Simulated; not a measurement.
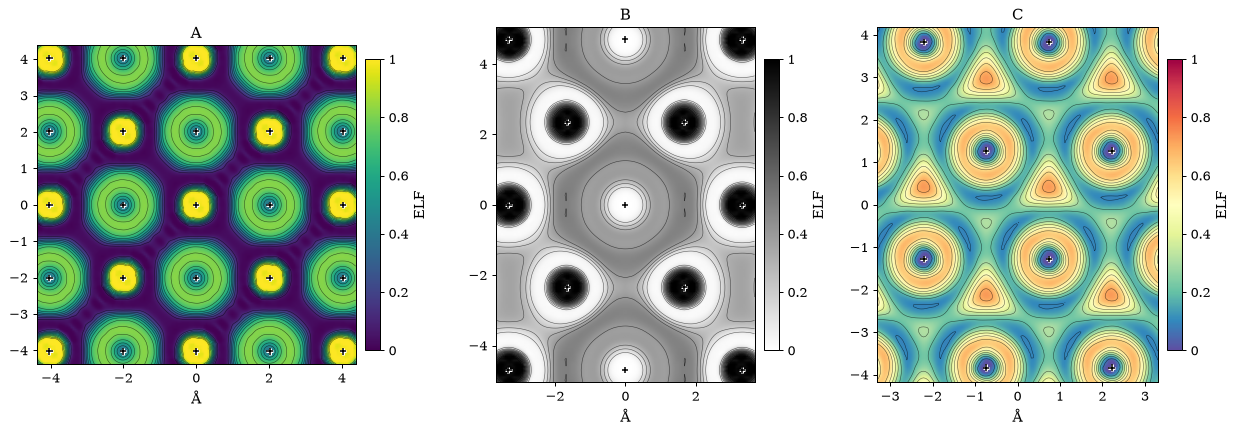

The electron localisation function of 3 systems, each on a plane through atoms (crosses mark nuclei in the plane).

All numbers below come from an electronic-structure code, DFT, PBEsol, PAW with the program's default frozen-core files, scalar-relativistic.

System 1: LiF, the (010) plane of the conventional cell. Space group Fm-3m.

```xyz
8
Lattice="4.0280 0.0000 0.0000 0.0000 4.0280 0.0000 0.0000 0.0000 4.0280" Properties=species:S:1:pos:R:3 pbc="T T T"
Li    0.0000    0.0000    0.0000
Li    2.0140    2.0140    0.0000
Li    2.0140    0.0000    2.0140
Li    0.0000    2.0140    2.0140
F     2.0140    0.0000    0.0000
F     0.0000    2.0140    0.0000
F     0.0000    0.0000    2.0140
F     2.0140    2.0140    2.0140
```

System 2: Ti, the (001) plane of the conventional cell. Space group P6₃/mmc; computed pressure about −6 GPa in this cell; computed without spin polarisation.

```
Ti
1.0
     2.95000    0.00000    0.00000
    -1.47500    2.55477    0.00000
     0.00000    0.00000    4.68600
Ti
2
Direct
  0.33333 0.66667 0.25000
  0.66667 0.33333 0.75000
```

System 3: Li₃Pb, the (110) plane of the conventional cell. Space group Fm-3m; computed without spin polarisation.

```
CELL_PARAMETERS angstrom
6.64212 0.00000 0.00000
0.00000 6.64212 0.00000
0.00000 0.00000 6.64212
ATOMIC_POSITIONS crystal
Li 0.50000 0.00000 0.00000
Li 0.00000 0.50000 0.00000
Li 0.00000 0.00000 0.50000
Li 0.50000 0.50000 0.50000
Li 0.25000 0.25000 0.25000
Li 0.75000 0.75000 0.25000
Li 0.75000 0.25000 0.75000
Li 0.25000 0.75000 0.75000
Li 0.75000 0.25000 0.25000
Li 0.25000 0.75000 0.25000
Li 0.25000 0.25000 0.75000
Li 0.75000 0.75000 0.75000
Pb 0.00000 0.00000 0.00000
Pb 0.50000 0.50000 0.00000
Pb 0.50000 0.00000 0.50000
Pb 0.00000 0.50000 0.50000
```

Which map belongs to which system?

Panel A is system 1, LiF: the plane holds Li and F. Li–F (2.01 Å): the ELF peaks at about 0.80 in the valence shell of F, 0.6 Å from its nucleus, and falls to about 0 next to Li (an ionic contact with no shared pair). Panel B is system 3, Li₃Pb: the plane holds Li and Pb. Li–Li (2.88 Å): the ELF is about 0.25 at the midpoint (no localised pair shows between them). Panel C is system 2, Ti: the plane holds Ti. Ti–Ti (2.95 Å): the ELF is about 0.25 at the midpoint: no localised pair shows between them.

Cost: 3 timed runs behind this (inputs of 2 to 4 atoms) needed 0.68 to 3.8 s of wall time each, on one thread of AMD EPYC 9R45 (Zen 5) or Intel Xeon 6975P-C (Granite Rapids). Launch command of the longest: `dft run input.yaml --threads 1 --pin off --max-ram 4096MiB --backend cpu --events-out ev --progress --plain --runs-dir out`. The hosts were shared, and the program was a development build.
